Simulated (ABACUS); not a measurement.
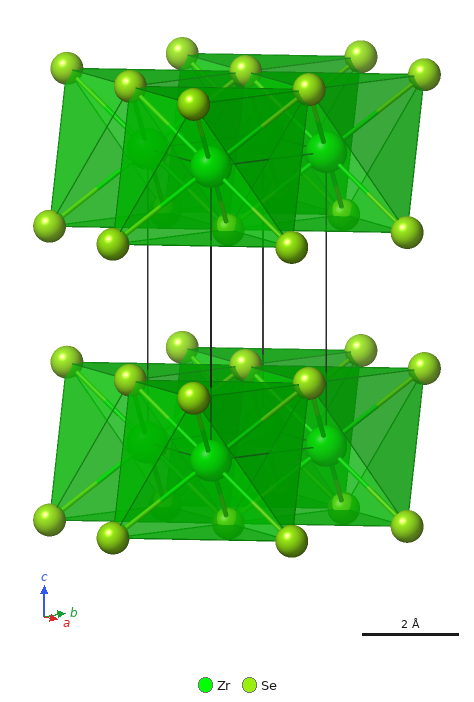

*The input geometry (polyhedral view of the cell of the calculation, seen slightly off an axis; polyhedra are completed across the faces of the cell).*

# Band-structure run of ZrSe$_{2}$ (part 1 of 2)

- system: ZrSe$_{2}$ (P-3m1, 3 atoms in the cell)
- method: Kohn-Sham DFT of a periodic cell, PBE, spin-orbit coupling, PseudoDojo NC FR 0.4 PBE standard, no spin polarisation (ABACUS 3.10.1)

The structure derives from an entry of the Crystallography Open Database. It belongs to a series of runs on one base structure; here: bands on the converged density.

## Input
```
INPUT_PARAMETERS
suffix              ZrSe2
calculation         nscf
basis_type          lcao
pseudo_dir          ./
orbital_dir         ./
symmetry            -1
dft_functional      pbe
ecutwfc             100.0
pseudo_rcut         10
nspin               4
nbands              66
ks_solver           genelpa
smearing_method     fd
smearing_sigma      0.00367493
scf_thr             1e-07
scf_nmax            100
mixing_type         broyden
mixing_beta         0.4
noncolin            0
lspinorb            1
init_chg            file
out_band            1
```

## File STRU
```
ATOMIC_SPECIES
Zr 91.2240 Zr.upf
Se 78.9710 Se.upf

NUMERICAL_ORBITAL
Zr_confined-atom_8au_3s2p2d1f.orb
Se_confined-atom_7au_2s2p2d.orb

LATTICE_CONSTANT
7.1771798213

LATTICE_VECTORS
1.0000000000 0.0000000000 0.0000000000
-0.5000000000 0.8660254038 0.0000000000
0.0000000000 0.0000000000 1.6303317536

ATOMIC_POSITIONS
Cartesian

Zr
0.0
1
0.0000000000 0.0000000000 0.0000000000 1 1 1

Se
0.0
2
0.5000000000 0.2886751346 1.2227488152 1 1 1
0.0000000000 0.5773502692 0.4075829384 1 1 1
```

## File KPT
```
K_POINTS
12
Line
0.00000000 0.00000000 0.00000000 10 // G
0.50000000 0.00000000 0.00000000 10 // M
0.33333333 0.33333333 0.00000000 10 // K
0.00000000 0.00000000 0.00000000 10 // G
0.00000000 0.00000000 0.50000000 10 // A
0.50000000 0.00000000 0.50000000 10 // L
0.33333333 0.33333333 0.50000000 10 // H
0.00000000 0.00000000 0.50000000 1 // A
0.50000000 0.00000000 0.50000000 10 // L
0.50000000 0.00000000 0.00000000 1 // M
0.33333333 0.33333333 0.00000000 10 // K
0.33333333 0.33333333 0.50000000 1 // H
```

Machine: 4 threads of Intel Xeon (Granite Rapids), 16 GiB of memory available, shared host.

Run as:
```bash
OMP_NUM_THREADS=1 mpirun -np 4 abacus > log
```

## The program's output
```
ABACUS v3.10.1

               Atomic-orbital Based Ab-initio Computation at UStc

 ------------------------------------------------------------------------------------

 READING GENERAL INFORMATION
                           global_out_dir = OUT.ZrSe2/
                           global_in_card = INPUT
                               pseudo_dir = ./
                              orbital_dir = ./
                                    DSIZE = 4
                                    GSIZE = 1

 READING UNITCELL INFORMATION
                                    ntype = 2
                  lattice constant (Bohr) = 7.17718
              lattice constant (Angstrom) = 3.798

 READING ATOM TYPE 1
                               atom label = Zr
                      L=0, number of zeta = 3
                      L=1, number of zeta = 2
                      L=2, number of zeta = 2
                      L=3, number of zeta = 1
             number of atom for this type = 1
               magnetization of element 1 = [ 0, 0, 0 ]

 READING ATOM TYPE 2
                               atom label = Se
                      L=0, number of zeta = 2
                      L=1, number of zeta = 2
                      L=2, number of zeta = 2
             number of atom for this type = 2
               magnetization of element 2 = [ 0, 0, 0 ]

                        TOTAL ATOM NUMBER = 3
CARTESIAN COORDINATES ( UNIT =       7.177179821300 Bohr ).
    atom                   x                   y                   z     mag                  vx                  vy                  vz
tauc_Zr1            0.0000000000        0.0000000000        0.0000000000  0.0000        0.0000000000        0.0000000000        0.0000000000
tauc_Se1            0.5000000000        0.2886751346        1.2227488152  0.0000        0.0000000000        0.0000000000        0.0000000000
tauc_Se2            0.0000000000        0.5773502692        0.4075829384  0.0000        0.0000000000        0.0000000000        0.0000000000

                          Volume (Bohr^3) = 521.997
                             Volume (A^3) = 77.3519

 Lattice vectors: (Cartesian coordinate: in unit of a_0)
                   +1                  +0                  +0
                 -0.5           +0.866025                  +0
                   +0                  +0            +1.63033
 Reciprocal vectors: (Cartesian coordinate: in unit of 2 pi/a_0)
                   +1            +0.57735                  -0
                   -0             +1.1547                  -0
                   +0                  -0           +0.613372
 The esolver type has been set to : ksdft_lcao

                PAO radial cut off (Bohr) = 10

 Read in pseudopotential file is Zr.upf
                     pseudopotential type = NC
          exchange-correlation functional = PBE
                 nonlocal core correction = 1
                        valence electrons = 12
                                     lmax = 2
                           number of zeta = 6
                     number of projectors = 10
                           L of projector = 0
                           L of projector = 0
                           L of projector = 1
                           L of projector = 1
                           L of projector = 1
                           L of projector = 1
                           L of projector = 2
                           L of projector = 2
                           L of projector = 2
                           L of projector = 2
                PAO radial cut off (Bohr) = 10

 Read in pseudopotential file is Se.upf
                     pseudopotential type = NC
          exchange-correlation functional = PBE
                 nonlocal core correction = 1
                        valence electrons = 16
                                     lmax = 2
                           number of zeta = 5
                     number of projectors = 10
                           L of projector = 0
                           L of projector = 0
                           L of projector = 1
                           L of projector = 1
                           L of projector = 1
                           L of projector = 1
                           L of projector = 2
                           L of projector = 2
                           L of projector = 2
                           L of projector = 2
     initial pseudo atomic orbital number = 56

 SETUP THE ELECTRONS NUMBER
            electron number of element Zr = 12
      total electron number of element Zr = 12
            electron number of element Se = 16
      total electron number of element Se = 32
            AUTOSET number of electrons:  = 44
                           occupied bands = 44
                                   NLOCAL = 124
                                   NBANDS = 66
                                   NBANDS = 66
                                   NLOCAL = 124

%%%%%%%%%%%%%%%%%%%%%%%%%%%%%%%%%%%%%%%%%%%%%%%%%%%%%%%%%%%%%%%%%%%%%%%%%%%%%%%%%%%%%%%%%%%%%%%%%%%%%%%%%%
 Warning: the number of valence electrons in pseudopotential > 4 for Zr: [Kr] 4d2 5s2
 Warning: the number of valence electrons in pseudopotential > 6 for Se: [Ar] 3d10 4s2 4p4
 Pseudopotentials with additional electrons can yield (more) accurate outcomes, but may be less efficient.
 If you're confident that your chosen pseudopotential is appropriate, you can safely ignore this warning.
%%%%%%%%%%%%%%%%%%%%%%%%%%%%%%%%%%%%%%%%%%%%%%%%%%%%%%%%%%%%%%%%%%%%%%%%%%%%%%%%%%%%%%%%%%%%%%%%%%%%%%%%%%

 SETUP THE PLANE WAVE BASIS
 energy cutoff for charge/potential (unit:Ry) = 400
            fft grid for charge/potential = [ 45, 45, 75 ]
                        fft grid division = [ 5, 5, 5 ]
        big fft grid for charge/potential = [ 9, 9, 15 ]
                                     nbxx = 324
                                     nrxx = 40500

 SETUP PLANE WAVES FOR CHARGE/POTENTIAL
                    number of plane waves = 70503
                         number of sticks = 1417

 PARALLEL PW FOR CHARGE/POTENTIAL
     PROC   COLUMNS(POT)             PW
        1            354          17628
        2            355          17629
        3            354          17624
        4            354          17622
 --------------- sum -------------------
        4           1417          70503
                            number of |g| = 3428
                                  max |g| = 521.897
                                  min |g| = 0

----------- Double Check Mixing Parameters Begin ------------
mixing_type: broyden
mixing_beta: 0.4
mixing_gg0: 1
mixing_gg0_min: 0.1
mixing_beta_mag: 1.6
mixing_gg0_mag: 0
mixing_ndim: 8
----------- Double Check Mixing Parameters End ------------

 SETUP K-POINTS
                                    nspin = 4
                                   nkstot = 93
K-POINTS DIRECT COORDINATES
 KPOINTS    DIRECT_X    DIRECT_Y    DIRECT_Z  WEIGHT
       1  0.00000000  0.00000000  0.00000000  1.0000
       2  0.05000000  0.00000000  0.00000000  1.0000
       3  0.10000000  0.00000000  0.00000000  1.0000
       4  0.15000000  0.00000000  0.00000000  1.0000
       5  0.20000000  0.00000000  0.00000000  1.0000
       6  0.25000000  0.00000000  0.00000000  1.0000
       7  0.30000000  0.00000000  0.00000000  1.0000
       8  0.35000000  0.00000000  0.00000000  1.0000
       9  0.40000000  0.00000000  0.00000000  1.0000
      10  0.45000000  0.00000000  0.00000000  1.0000
      11  0.50000000  0.00000000  0.00000000  1.0000
      12  0.48333333  0.03333333  0.00000000  1.0000
      13  0.46666667  0.06666667  0.00000000  1.0000
      14  0.45000000  0.10000000  0.00000000  1.0000
      15  0.43333333  0.13333333  0.00000000  1.0000
      16  0.41666666  0.16666666  0.00000000  1.0000
      17  0.40000000  0.20000000  0.00000000  1.0000
      18  0.38333333  0.23333333  0.00000000  1.0000
      19  0.36666666  0.26666666  0.00000000  1.0000
      20  0.35000000  0.30000000  0.00000000  1.0000
      21  0.33333333  0.33333333  0.00000000  1.0000
      22  0.30000000  0.30000000  0.00000000  1.0000
      23  0.26666666  0.26666666  0.00000000  1.0000
      24  0.23333333  0.23333333  0.00000000  1.0000
      25  0.20000000  0.20000000  0.00000000  1.0000
      26  0.16666666  0.16666666  0.00000000  1.0000
      27  0.13333333  0.13333333  0.00000000  1.0000
      28  0.10000000  0.10000000  0.00000000  1.0000
      29  0.06666667  0.06666667  0.00000000  1.0000
      30  0.03333333  0.03333333  0.00000000  1.0000
[... 63 further k points ...]

           k-point number in this process = 93
       minimum distributed K point number = 93

[... K-POINTS CARTESIAN COORDINATES: 93 rows ...]

[... K-POINTS DIRECT COORDINATES: 93 rows ...]

 SETUP PLANE WAVES FOR WAVE FUNCTIONS
     energy cutoff for wavefunc (unit:Ry) = 100
              fft grid for wave functions = [ 45, 45, 75 ]
                    number of plane waves = 10599
                         number of sticks = 397

 PARALLEL PW FOR WAVE FUNCTIONS
     PROC   COLUMNS(POT)             PW
        1             99           2649
        2             99           2649
        3            100           2652
        4             99           2649
 --------------- sum -------------------
        4            397          10599

 SET NONLOCAL PSEUDOPOTENTIAL PROJECTORS
 SET NONLOCAL PSEUDOPOTENTIAL PROJECTORS
 max number of nonlocal projetors among all species is 10

 -------------------------------------------
 NONSELF-CONSISTENT
 -------------------------------------------

 SETUP SEARCHING RADIUS FOR PROGRAM TO SEARCH ADJACENT ATOMS
                  longest orb rcut (Bohr) = 8
   longest nonlocal projector rcut (Bohr) = 1.94
                     search radius (Bohr) = 19.9
              searching radius is (Bohr)) = 19.9
         searching radius unit is (Bohr)) = 7.18
                         PeriodicBoundary = 1
                        Radius(unit:lat0) = 2.77
                                   glayer = [ 5, 5, 3 ]
                             glayer_minus = [ 4, 4, 2 ]

Find the coordinate range of the input atom(unit:lat0).
                                  min_tau = [ -6, -3.46, -3.26 ]
                                  max_tau = [ 6.5, 4.04, 4.48 ]
                                BoxNumber = [ 9, 9, 5 ]

 SETUP EXTENDED REAL SPACE GRID FOR GRID INTEGRATION
                          real space grid = [ 45, 45, 75 ]
                 big cell numbers in grid = [ 9, 9, 15 ]
             meshcell numbers in big cell = [ 5, 5, 5 ]
                        extended fft grid = [ 12, 12, 11 ]
                dimension of extened grid = [ 34, 34, 38 ]
                            UnitCellTotal = 75
              Atom number in sub-FFT-grid = 3
    Local orbitals number in sub-FFT-grid = 124
                                ParaV.nnr = 130692
                                 init_chg = file
 try to read charge from file
 Read in the charge density: OUT.ZrSe2//ZrSe2-CHARGE-DENSITY.restart

 LCAO ALGORITHM --------------- ION=   1  ELEC=   1--------------------------------
[... levels at 93 k points of this process ...]

total magnetism (Bohr mag/cell)	2.40323e-15	5.09483e-14	1.80820e-13
       absolute magnetism (Bohr mag/cell) = 1.19355e-12

 Density error is 0.00000000000
----------------------------------------------------------
     Energy           Rydberg                 eV
----------------------------------------------------------
 E_KohnSham     -586.3208743400      -7977.3047473654
 E_KS(sigma->0) -586.3207066843      -7977.3024662936
 E_Harris       -586.3208743400      -7977.3047473654
 E_band         -64.6864723950       -880.1046080919
 E_one_elec     -323.2848934790      -4398.5166286370
 E_Hartree      171.6208493808       2335.0214471791
 E_xc           -116.8997009337      -1590.5020271941
 E_Ewald        -317.7567939969      -4323.3029765699
 E_entropy(-TS) -0.0003353112        -0.0045621435
 E_descf        0.0000000000         0.0000000000
 E_exx          0.0000000000         0.0000000000
 E_Fermi        0.6892789072         9.3781206495
----------------------------------------------------------

 charge density convergence is achieved
 final etot is -7977.3047474 eV
 EFERMI = 9.3781206495 eV

 STATE ENERGY(eV) AND OCCUPATIONS    NSPIN == 4
 1/93 kpoint (Cartesian) = 0.0000 0.0000 0.0000 (2206 pws)
       1       -40.4176      0.0107527
       2       -40.4176      0.0107527
       3       -38.3183      0.0107527
       4       -38.3183      0.0107527
       5       -38.3183      0.0107527
       6       -38.3183      0.0107527
       7       -38.3180      0.0107527
       8       -38.3180      0.0107527
       9       -38.3177      0.0107527
      10       -38.3177      0.0107527
      11       -37.4272      0.0107527
      12       -37.4272      0.0107527
      13       -37.4272      0.0107527
      14       -37.4272      0.0107527
      15       -37.4269      0.0107527
      16       -37.4269      0.0107527
      17       -37.4265      0.0107527
      18       -37.4265      0.0107527
      19       -37.4196      0.0107527
      20       -37.4196      0.0107527
      21       -37.4193      0.0107527
      22       -37.4193      0.0107527
      23       -19.5776      0.0107527
      24       -19.5776      0.0107527
      25       -17.8760      0.0107527
      26       -17.8760      0.0107527
      27       -17.7930      0.0107527
      28       -17.7930      0.0107527
      29       -4.10379      0.0107527
      30       -4.10379      0.0107527
      31       -2.84433      0.0107527
      32       -2.84433      0.0107527
      33        4.45056      0.0107527
      34        4.45056      0.0107527
      35        6.29986      0.0107527
      36        6.29986      0.0107527
      37        6.42968      0.0107527
      38        6.42968      0.0107527
      39        8.76356      0.0107526
      40        8.76356      0.0107526
      41        9.21816      0.0103312
      42        9.21816      0.0103312
      43        9.26239     0.00978587
      44        9.26239     0.00978587
      45        10.1411    2.53926e-09
      46        10.1411    2.53926e-09
      47        10.1533    1.98979e-09
      48        10.1533    1.98979e-09
```
